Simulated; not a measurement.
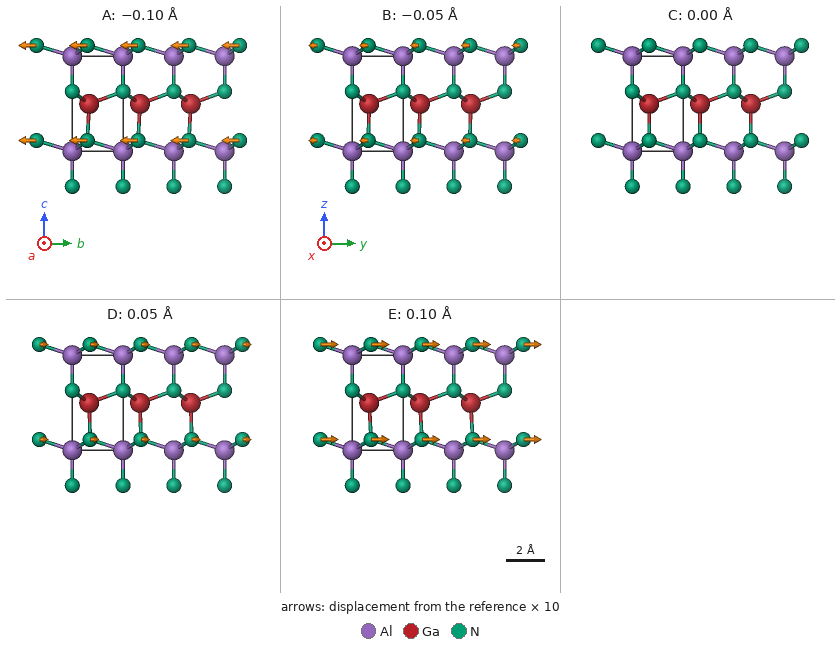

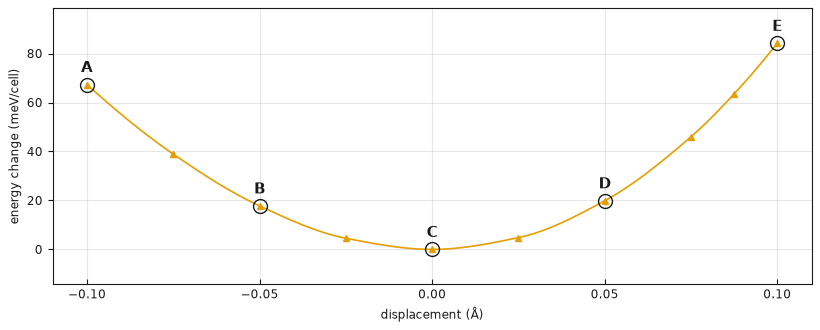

Energy scan for a crystal of AlGaN₂ (P3m1), in which an N atom (one in each cell of 4 atoms) is moved along Cartesian [0 1 0], all else fixed. The lettered frames are marked on the plot. A ball-and-stick model of the cell of the calculation, repeated 2 × 3 × 1 with one cell outlined, seen along the a axis. Orange arrows: displacements from the reference.

Method: DFT r2SCAN, scalar-relativistic, plane waves, PAW. (plane-wave cutoff 500 eV; k-point mesh 12 × 12 × 6; occupations gaussian; smearing width 0.05 eV; no spin polarisation). Energies (free energies at the smearing named) are counted from the cell as listed in its source, which wasn't relaxed.

Read off the main features of the energy profile.

Of the computed points the lowest is at the displacement 0.00 Å, 0.0 meV/cell. At the ends of the scan the energy is 67.3 meV/cell (−0.10 Å) and 84.2 meV/cell (0.10 Å). A fit over the points gives a curvature at zero of about 15 eV/Å². The well is lopsided: at ±0.1000 Å the energy is 1.3 times higher on the positive side. At the highest point the shortest interatomic distance is 1.81 Å, against 1.89 Å in the reference. The distortion takes the space group from P3m1 to Cm.

Run times: 10 of the runs behind this (r2SCAN single point; inputs of 4 atoms) needed 17 to 22 s of wall time each (median 18 s), on 1 to 2 threads of Arm Neoverse V2 or Intel Xeon Platinum 8259CL (Skylake/Cascade Lake). The hosts were shared, so the times are rough. The program was a development build.
